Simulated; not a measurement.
**What a change does: geometry relaxation on Ti**

System: Ti (3 atoms in the cell).
Method of run A: Kohn-Sham DFT of a periodic cell, PBE with D4, built-in PAW, no spin polarisation.

The structure derives from a Materials Project entry. Text and figures count atoms from 1; the logs count them from 0 in places.

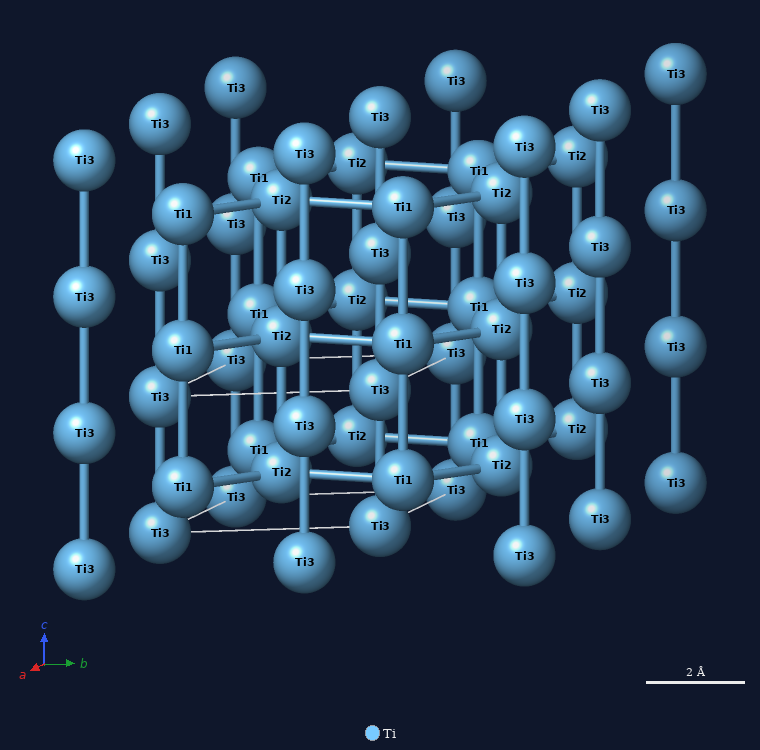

Fig. 1: The input geometry (ball-and-stick view of the cell of the calculation, repeated 2 × 2 × 3, seen slightly off an axis; atoms are numbered from 1 in the order of the input).

Input file, run A:
```yaml
crystal:
  lattice:
    - [4.5673748306, 0.0, 0.0]
    - [-2.2836874153, 3.9554626319, 0.0]
    - [0.0, 0.0, 2.82624427]
  atoms:
    - { symbol: Ti, position: [0.6666666667, 0.3333333333, 0.5] }
    - { symbol: Ti, position: [0.3333333333, 0.6666666667, 0.5] }
    - { symbol: Ti, position: [0.0, 0.0, 0.0] }
hamiltonian:
  xc: pbe
  pseudopotentials: { kind: paw }
  dispersion: d4
kpoints:
  mp_grid: { grid: [7, 7, 9] }
scf:
  occupations: { method: fermi_dirac, width: 0.05 }
output:
  forces: true
  stress: true
  eigenvalues: true
relax:
  f_tol: 0.01
  max_steps: 40
  cell: { stress_tol: 0.05 }
```

Command:
```bash
dft run input.yaml --threads 2 --pin off --max-ram 5632MiB --backend cpu --events-out ev --progress --plain --runs-dir out
```

Hardware: 2 threads of Intel Xeon @ 2.50GHz (Skylake/Cascade Lake), 189 GiB of memory available, shared host.

Output, shortened to warnings, some set-up lines, iterations and results (run A):
```
Basis set: ecut = 420 eV, 975 PW (Γ), exchange–correlation on 64×64×40 points (8 copies of the dense FFT grid, shifted against one another)
Symmetry: 24 space group operations
k-points: 40 of 441
Initial density: superposition of atomic densities (neutral atoms: chi_scale 0, normalization atom), corrected by the library's trained network
[...]
SCF iter   1: F=—  HF=-7499.657134 eV  |F-HF|=—  |Δ(HF+E_count)|=         —  Δρ=1.06e-2  dr2=7.50e-2  ethr=1.77e-3  ⟨swp⟩=4.1  Hψ=3086  notcnv=0
SCF iter   2: F=—  HF=-7499.649687 eV  |F-HF|=—  |Δ(HF+E_count)|=   7.45e-3  Δρ=6.57e-3  dr2=3.42e-2  ethr=2.08e-4  ⟨swp⟩=1.9  Hψ=1281  notcnv=0
SCF iter   3: F=—  HF=-7499.645829 eV  |F-HF|=—  |Δ(HF+E_count)|=   3.86e-3  Δρ=7.76e-4  dr2=6.02e-4  ethr=9.50e-5  ⟨swp⟩=2.0  Hψ=1212  notcnv=0
SCF iter   4: F=—  HF=-7499.645810 eV  |F-HF|=—  |Δ(HF+E_count)|=   1.86e-5  Δρ=2.66e-4  dr2=7.51e-5  ethr=1.67e-6  ⟨swp⟩=2.0  Hψ=1092  notcnv=0
SCF iter   5: F=—  HF=-7499.645743 eV  |F-HF|=—  |Δ(HF+E_count)|=   6.80e-5  Δρ=7.56e-5  dr2=4.15e-6  ethr=2.09e-7  ⟨swp⟩=1.6  Hψ=910  notcnv=0
[... 25 lines ...]
SCF iter   6: F=-7499.647469 eV  HF=-7499.647469 eV  |F-HF|=2.73e-12  |Δ(HF+E_count)|=  9.09e-13  Δρ=1.20e-8  dr2=9.39e-14  ethr=1.00e-12  ⟨swp⟩=1.0  Hψ=880  notcnv=0
SCF iter   7: F=-7499.647469 eV  HF=-7499.647469 eV  |F-HF|=1.82e-12  |Δ(HF+E_count)|=  1.82e-12  Δρ=3.82e-9  dr2=7.11e-15  ethr=1.00e-12  ⟨swp⟩=1.0  Hψ=880  notcnv=0
SCF iter   8: F=-7499.647469 eV  HF=-7499.647469 eV  |F-HF|=1.82e-12  |Δ(HF+E_count)|=  2.73e-12  Δρ=1.49e-9  dr2=8.89e-16  ethr=1.00e-12  ⟨swp⟩=2.0  Hψ=2600  notcnv=0
SCF 4 converged in 8 iterations: F = -7499.647469 eV  dr2 = 8.89e-16
relax step   4: F+E_penalty+E_count = -7499.64746866 eV  Δ(F+E_penalty+E_count) = +5.682e-5 eV  max|allowed force component| = 1.480e-16 eV/Å  Δτ_max = 0.0000 Å  P = -0.016 …
basis re-selected at this cell: Δ(F+E_penalty+E_count) = +5.682e-5 eV, ΔP = +0.003 GPa vs the last step (what re-selecting the basis moved, of the pressure what is left beyond the Pulay correction that the steps carried, after the strain that the cell walked since its last selection, with what the …
SCF converged after 8 iterations
Free energy (F): -7499.647469 eV
Harris-Foulkes:  -7499.647469 eV  (|F-HF|=1.82e-12)
Internal energy: -7499.625539 eV  (E = F + TS)
E sigma→0 (E₀):  -7499.636504 eV
Entropy (-TS):   -0.021929 eV (-7.310 meV/atom)
Fermi energy:    13.735812 eV
--- Per-component energies (eV) ---
  E_band       = -455.851392
  E_kinetic    = 819.363905
  E_local      = -2399.013586  (includes V_loc(G=0)·N_el)
  E_nonlocal   = 24.602421
  E_hartree    = 989.728071
  E_xc         = -293.121779
  E_vxc        = -366.796887  (∫ρ·V_xc dr)
  E_paw        = -3143.251573  (= ΣΔE_a)
  E_vpaw       = -513.463751  (= ΣTr[D̂ρ^β])
  E_aug_tail   = 0.000364  (compensation charges beyond the density's cutoff)
  E_ewald      = -3497.310247
  E_disp       = -0.623116  (pairwise vdW)
  E_smearing   = -0.021929  (= −TS)
  E_closure    = -0.000000  (closes the sum)
  Σ components = -7499.647469   (vs F -7499.647469, Δ=0.00e0)
--- Forces (eV/Å), atoms counted from 1 ---
  atom   1  Ti    -0.00000000     0.00000000     0.00000000
  atom   2  Ti    -0.00000000    -0.00000000     0.00000000
  atom   3  Ti     0.00000000     0.00000000     0.00000000
  max |Σ_I F_I| component: 9.25e-17 eV/Å
--- Stress (GPa, compression-positive) ---
       -0.032469       0.000000      -0.000000
        0.000000      -0.032469      -0.000000
       -0.000000      -0.000000       0.016449
  P = ⅓ Tr σ = -0.0162 GPa (-0.162 kbar)
--- Relaxed structure (3 steps of the walk, 3 accepted, 1 SCFs on fresh bases) ---
  F+E_penalty+E_count = -7499.64746866 eV   max|allowed force component| = 1.480e-16 eV/Å   (the final SCF, on the basis selected at the relaxed cell)
  cell:  # Å, volume = 50.5717 Å³
    - [4.553868827303763, 0.0, 0.0]
    - [-2.2769344136518814, 3.9437660899471094, 0.0]
    - [0.0, 0.0, 2.8158915813438865]
  atoms:
    - { symbol: Ti, position: [0.6666666666666667, 0.3333333333333334, 0.5] }
    - { symbol: Ti, position: [0.3333333333333334, 0.6666666666666669, 0.5] }
[...]
```

The input of run B differs as follows (lines with − go, lines with + come):
```diff
-  dispersion: d4
+  dispersion: d3bj
+  write_density: true
+  write_potential: true
+  elf: true
+  volumetric_format: npy
```

What does this change do to the results?

The total energies belong to different models, so their difference says nothing on which is more stable or more accurate. The volume per atom goes from 16.86 to 16.24 Å³. The SCF takes 37 iterations over all geometry steps against 27. On the same kind of shared host run B took about 1.6 times as long.

Output, shortened to warnings, some set-up lines, iterations and results (run B):
```
Basis set: ecut = 420 eV, 975 PW (Γ), exchange–correlation on 64×64×40 points (8 copies of the dense FFT grid, shifted against one another)
Symmetry: 24 space group operations
k-points: 40 of 441
Initial density: superposition of atomic densities (neutral atoms: chi_scale 0, normalization atom), corrected by the library's trained network
[...]
SCF iter   1: F=—  HF=-7500.882788 eV  |F-HF|=—  |Δ(HF+E_count)|=         —  Δρ=1.06e-2  dr2=7.50e-2  ethr=1.77e-3  ⟨swp⟩=4.1  Hψ=3086  notcnv=0
SCF iter   2: F=—  HF=-7500.875341 eV  |F-HF|=—  |Δ(HF+E_count)|=   7.45e-3  Δρ=6.57e-3  dr2=3.42e-2  ethr=2.08e-4  ⟨swp⟩=1.9  Hψ=1281  notcnv=0
SCF iter   3: F=—  HF=-7500.871483 eV  |F-HF|=—  |Δ(HF+E_count)|=   3.86e-3  Δρ=7.76e-4  dr2=6.02e-4  ethr=9.50e-5  ⟨swp⟩=2.0  Hψ=1212  notcnv=0
SCF iter   4: F=—  HF=-7500.871464 eV  |F-HF|=—  |Δ(HF+E_count)|=   1.86e-5  Δρ=2.66e-4  dr2=7.51e-5  ethr=1.67e-6  ⟨swp⟩=2.0  Hψ=1092  notcnv=0
SCF iter   5: F=—  HF=-7500.871396 eV  |F-HF|=—  |Δ(HF+E_count)|=   6.80e-5  Δρ=7.56e-5  dr2=4.15e-6  ethr=2.09e-7  ⟨swp⟩=1.6  Hψ=910  notcnv=0
[... 39 lines ...]
SCF iter   4: F=—  HF=-7500.910658 eV  |F-HF|=—  |Δ(HF+E_count)|=  4.37e-10  Δρ=1.36e-6  dr2=2.29e-10  ethr=1.49e-11  ⟨swp⟩=2.0  Hψ=1476  notcnv=0
SCF iter   5: F=-7500.910658 eV  HF=-7500.910658 eV  |F-HF|=2.73e-12  |Δ(HF+E_count)|=  3.02e-10  Δρ=6.37e-8  dr2=1.63e-12  ethr=1.00e-12  ⟨swp⟩=2.0  Hψ=1601  notcnv=0
SCF iter   6: F=-7500.910658 eV  HF=-7500.910658 eV  |F-HF|=3.64e-12  |Δ(HF+E_count)|=  1.82e-12  Δρ=1.41e-8  dr2=1.13e-13  ethr=1.00e-12  ⟨swp⟩=3.0  Hψ=2895  notcnv=0
SCF 6 converged in 6 iterations: F = -7500.910658 eV  dr2 = 1.13e-13
relax step   6: F+E_penalty+E_count = -7500.91065821 eV  Δ(F+E_penalty+E_count) = +3.425e-4 eV  max|allowed force component| = 3.084e-16 eV/Å  Δτ_max = 0.0000 Å  P = +0.013 …
basis re-selected at this cell: Δ(F+E_penalty+E_count) = +3.425e-4 eV, ΔP = +0.014 GPa vs the last step (what re-selecting the basis moved, of the pressure what is left beyond the Pulay correction that the steps carried, after the strain that the cell walked since its last selection, with what the …
SCF converged after 6 iterations
Free energy (F): -7500.910658 eV
Harris-Foulkes:  -7500.910658 eV  (|F-HF|=3.64e-12)
Internal energy: -7500.888672 eV  (E = F + TS)
E sigma→0 (E₀):  -7500.899665 eV
Entropy (-TS):   -0.021986 eV (-7.329 meV/atom)
Fermi energy:    14.347801 eV
--- Per-component energies (eV) ---
  E_band       = -432.746243
  E_kinetic    = 822.484364
  E_local      = -2337.704089  (includes V_loc(G=0)·N_el)
  E_nonlocal   = 24.875596
  E_hartree    = 970.010990
  E_xc         = -294.112076
  E_vxc        = -368.143762  (∫ρ·V_xc dr)
  E_paw        = -3143.754210  (= ΣΔE_a)
  E_vpaw       = -514.280671  (= ΣTr[D̂ρ^β])
  E_aug_tail   = 0.000347  (compensation charges beyond the density's cutoff)
  E_ewald      = -3540.754630
  E_disp       = -1.934963  (pairwise vdW)
  E_smearing   = -0.021986  (= −TS)
  E_closure    = 0.000000  (closes the sum)
  Σ components = -7500.910658   (vs F -7500.910658, Δ=0.00e0)
--- Forces (eV/Å), atoms counted from 1 ---
  atom   1  Ti     0.00000000     0.00000000     0.00000000
  atom   2  Ti     0.00000000    -0.00000000     0.00000000
  atom   3  Ti     0.00000000     0.00000000     0.00000000
  max |Σ_I F_I| component: 1.48e-16 eV/Å
--- Stress (GPa, compression-positive) ---
        0.014206       0.000000      -0.000000
        0.000000       0.014206      -0.000000
       -0.000000      -0.000000       0.011643
  P = ⅓ Tr σ = 0.0134 GPa (0.134 kbar)
--- Relaxed structure (5 steps of the walk, 5 accepted, 1 SCFs on fresh bases) ---
  F+E_penalty+E_count = -7500.91065821 eV   max|allowed force component| = 3.084e-16 eV/Å   (the final SCF, on the basis selected at the relaxed cell)
  cell:  # Å, volume = 48.7297 Å³
    - [4.495470177960959, 0.0, 0.0]
    - [-2.2477350889804795, 3.8931913760695416, 0.0]
    - [0.0, 0.0, 2.784280922129659]
  atoms:
    - { symbol: Ti, position: [0.6666666666666666, 0.33333333333333337, 0.49999999999999994] }
    - { symbol: Ti, position: [0.33333333333333337, 0.6666666666666667, 0.49999999999999994] }
[...]
```

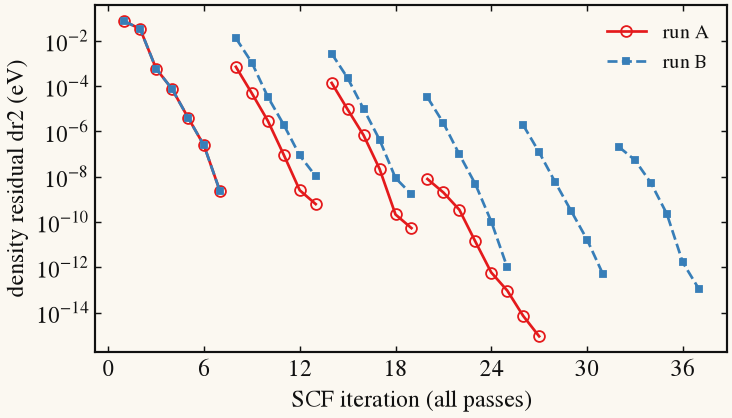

Fig. 2: Convergence of the two runs: density residual dr2 against the SCF iteration. A break in a curve parts two SCF passes. Run A takes 27 iterations in all, and run B takes 37.

The two runs side by side:

```csv
quantity,run A,run B
outcome,converged,converged
free energy per atom (eV),−2499.8825,−2500.3036
"energy per atom, smearing taken to zero (eV)",−2499.8788,−2500.2999
gap on the mesh (eV),0.00,0.00
pressure (GPa),−0.02,0.01
volume per atom (Å³),16.86,16.24
largest force (eV/Å),0.000,0.000
SCF iterations,27,37
irreducible k-points,40,40
wall time (shared host),22 s,35 s
```
